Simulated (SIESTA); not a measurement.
# Energy of HfC along an even scaling of the cell

System: HfC (2 atoms in the cell).
Method: Kohn-Sham DFT of a periodic cell, LDA, PseudoDojo 0.4 standard, converted to PSML, no spin polarisation (SIESTA 5.4.2).

The 7 runs differ only in the geometry, by an even scaling of the cell at fixed fractional positions. The structure derives from an entry of the Crystallography Open Database.

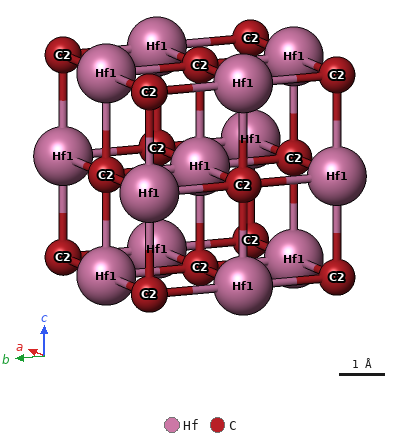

Figure 1. The structure of run 4 (ball-and-stick view of the cell 4 times as large as that of the calculation, set on its symmetry axes, seen at an oblique angle; atoms are numbered from 1 in the order of the input). An atom can appear more than once, as a periodic image.

**Input of run 4**
```
SystemName                      HfC
SystemLabel                     HfC
NumberOfSpecies                 2
NumberOfAtoms                   2
%block ChemicalSpeciesLabel
  1  72 Hf
  2   6 C
%endblock ChemicalSpeciesLabel

LatticeConstant                 1.0 Ang
%block LatticeVectors
     0.0000000000     2.3250000000     2.3250000000
     2.3250000000     0.0000000000     2.3250000000
     2.3250000000     2.3250000000     0.0000000000
%endblock LatticeVectors
AtomicCoordinatesFormat         Fractional
%block AtomicCoordinatesAndAtomicSpecies
     0.5000000000     0.5000000000     0.5000000000  1  Hf
     0.0000000000     0.0000000000     0.0000000000  2  C
%endblock AtomicCoordinatesAndAtomicSpecies

%block kgrid.MonkhorstPack
   10   0   0  0.0
    0  10   0  0.0
    0   0  10  0.0
%endblock kgrid.MonkhorstPack
XC.Functional                   LDA
XC.Authors                      PW92
PAO.BasisSize                   DZP
PAO.EnergyShift                 0.003 Ry
Mesh.Cutoff                     800 Ry
OccupationFunction              FD
ElectronicTemperature           0.05 eV
MaxSCFIterations                120
SCF.MustConverge                false
SCF.Mixer.Method                Pulay
SCF.Mixer.Weight                0.25
SCF.Mixer.History               8
SCF.DM.Tolerance                5.0e-05
SCF.H.Tolerance                 1.0e-03 eV
WriteForces                     true
Charge.Mulliken                 end
BandLinesScale                  ReciprocalLatticeVectors
%block BandLines
    1    0.000000   0.000000   0.000000  \Gamma
   12    0.500000   0.000000   0.500000  X
    6    0.500000   0.250000   0.750000  W
    4    0.375000   0.375000   0.750000  K
   13    0.000000   0.000000   0.000000  \Gamma
   11    0.500000   0.500000   0.500000  L
    8    0.625000   0.250000   0.625000  U
    4    0.500000   0.250000   0.750000  W
    9    0.500000   0.500000   0.500000  L
    8    0.375000   0.375000   0.750000  K
    1    0.625000   0.250000   0.625000  U
    4    0.500000   0.000000   0.500000  X
%endblock BandLines
%block PAO.Basis
  Hf 5
  n=5 0 2
    3.241 0.000
  n=6 0 2
    8.098 0.000
  n=5 1 2
    3.929 0.000
  n=6 1 1
    8.098
  n=5 2 2
    7.811 0.000
%endblock PAO.Basis
```

Command:
```bash
siesta HfC.fdf > HfC.out 2>&1
```

Run 6 has the same physical settings and fractional positions; its lattice vectors (Å) are:
```
   0.000000    2.355596    2.355596
   2.355596    0.000000    2.355596
   2.355596    2.355596    0.000000
```

**Results, with one run withheld**

| run | volume per atom (Å³) | free energy per atom, from the lowest run given (meV) | pressure (GPa) |
| --- | --- | --- | --- |
| 1 | 11.814 | 4.83 | 6.01 |
| 2 | 12.065 | 0.00 | 0.26 |
| 3 | 12.317 | 3.86 | −5.04 |
| 4 | 12.568 | 15.66 | −9.88 |
| 5 | 12.819 | 34.60 | −14.18 |
| 6 | 13.071 | ? | ? |
| 7 | 13.322 | 91.38 | −21.74 |

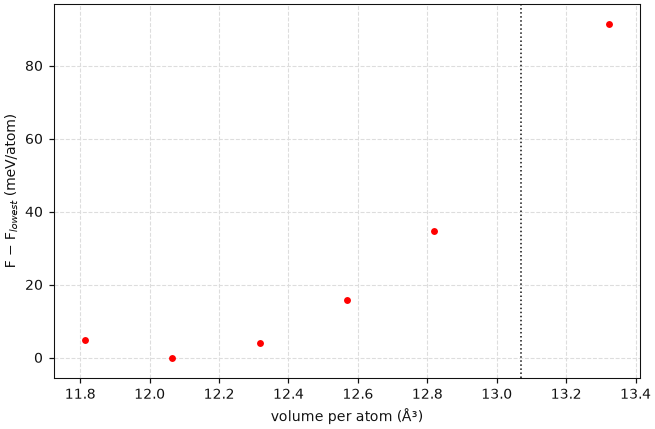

Figure 2. Free energy per atom of the runs given; the dotted line marks run 6.

Estimate the energy of run 6 from the others.

A cubic polynomial in V^(−2/3) (the Birch–Murnaghan form), fitted to the 6 runs given, misses them by at most 0.02 meV per atom. With x = V^(−2/3) − 0.18598 Å⁻², it reads F = 10.077 − 5039.3 x + 6.297e+05 x² − 3.2318e+05 x³ (meV per atom). At run 6 it gives 60.10 meV per atom, and the run itself gives 60.04. The slope of the fit gives a pressure −dF/dV of −18.16 GPa there, and the run prints −18.14 GPa. The fit has its minimum at 12.075 Å³ per atom, where V d²F/dV² gives 266 GPa: the bulk modulus at this level, since symmetry fixes the shape and the positions.

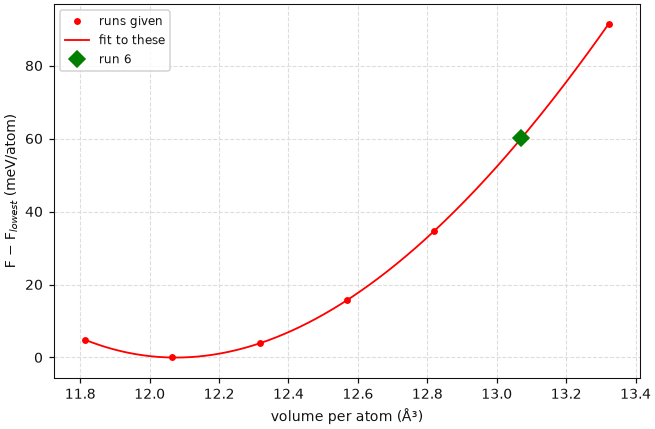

Figure 3. The fit and the withheld run.

**Some lines of the output (run 6)**
```
[...]
outcell: Cell volume (Ang**3)        :     26.1416
stepf: Fermi-Dirac step function
siesta: Etot    =     -1695.485965
siesta: FreeEng =     -1695.486486
        iscf     Eharris(eV)        E_KS(eV)     FreeEng(eV)     dDmax    Ef(eV) dHmax(eV)
siesta: E_KS(eV) =            -1701.6406
siesta: E_KS - E_eggbox =     -1701.6406
siesta: Etot    =     -1701.640642
siesta: FreeEng =     -1701.643403
siesta:         Fermi =      -6.038198
siesta: Cell volume =         26.141603 Ang**3
    Orbital volume contribution        =           2.113252 eV
```

Notes: Points of doubt noted for this run: mulliken charges mean little with such far-reaching orbitals. Spin–orbit coupling is left out, which matters for Hf. With a small basis of atomic orbitals these values can differ much from converged plane-wave results.

Wall-clock times with 2 atoms in the input: LDA band structure, 61 s; LDA single point (6 runs), 61 to 77 s each. They ran on one thread of Arm Neoverse V2. This isn't a like-for-like benchmark. The hosts were shared with other jobs, which can slow a run.
